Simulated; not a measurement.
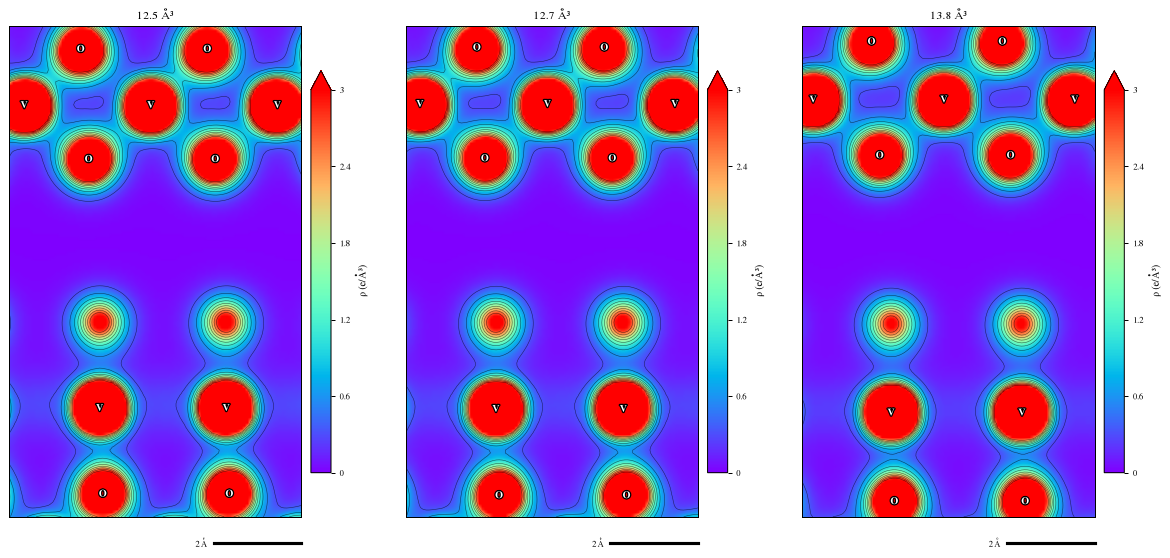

VO2. The valence pseudo-density of cells scaled evenly to different volumes (given per atom above each panel), on the (011̄) plane of each (indices in the axes of the cell below), at one length scale and on one colour scale.

A structure from a database of computed crystals, not necessarily the ambient phase; spin-polarised.

Theory: Kohn-Sham DFT of a periodic cell, PBE with D3(BJ), built-in PAW.

In a PAW calculation such maps are meaningful between the atoms, not at the nuclei.

The largest cell:

```yaml
crystal:
  lattice:
    - [2.99050, 0.00000, 0.00000]
    - [1.15833, 7.41405, 0.00000]
    - [1.31049, -0.00145, 7.44612]
  atoms:
    - { symbol: V, position: [0.33290, 0.81887, 0.48142] }
    - { symbol: V, position: [0.82639, 0.51852, 0.81947] }
    - { symbol: V, position: [0.17361, 0.48148, 0.18053] }
    - { symbol: V, position: [0.66710, 0.18113, 0.51858] }
    - { symbol: O, position: [0.21481, 0.63417, 0.94617] }
    - { symbol: O, position: [0.82400, 0.94611, 0.36633] }
    - { symbol: O, position: [0.78519, 0.36583, 0.05383] }
    - { symbol: O, position: [0.17600, 0.05389, 0.63367] }
    - { symbol: O, position: [0.13002, 0.29622, 0.38050] }
    - { symbol: O, position: [0.51860, 0.62102, 0.29371] }
    - { symbol: O, position: [0.48140, 0.37898, 0.70629] }
    - { symbol: O, position: [0.86998, 0.70378, 0.61950] }
```

| volume (Å³/atom) | V–O contact in the plane (Å) | ρ at its midpoint (e/Å³) | pressure (GPa) | largest moment (μB) | 
| --- | --- | --- | --- | --- |
| 12.46 | 1.831 | 0.966 | −2.5 | 0.80 | 
| 12.72 | 1.843 | 0.937 | −6.1 | 0.81 | 
| 13.50 | 1.880 | ? | ? | ? | 
| 13.76 | 1.892 | 0.831 | −16.8 | 0.86 | 

### What values belong in the row with question marks?

Over the known rows ln ρ falls by 2.46 per Å of V–O distance (a least-squares line), which gives 0.856 e/Å³ at 1.880 Å; the calculation gives 0.855 e/Å³. For the pressure, a straight line in volume between the neighbouring rows gives −14.1 GPa; the calculation gives −14.6, lower because pressure rises ever faster on compression. For the largest moment, a straight line in volume between the neighbouring rows gives 0.85 μB; the calculation gives 0.85.

Run times: 4 timed runs behind this (PBE+D3(BJ) single point; inputs of 12 atoms) needed 72 to 78 s of wall time each, on 2 threads of AMD EPYC 7B13 (Zen 3). Launch command: `dft run input.yaml --threads 2 --pin off --max-ram 5120MiB --backend cpu --events-out ev --progress --plain --runs-dir out`. The hosts were shared, and the program was a development build.
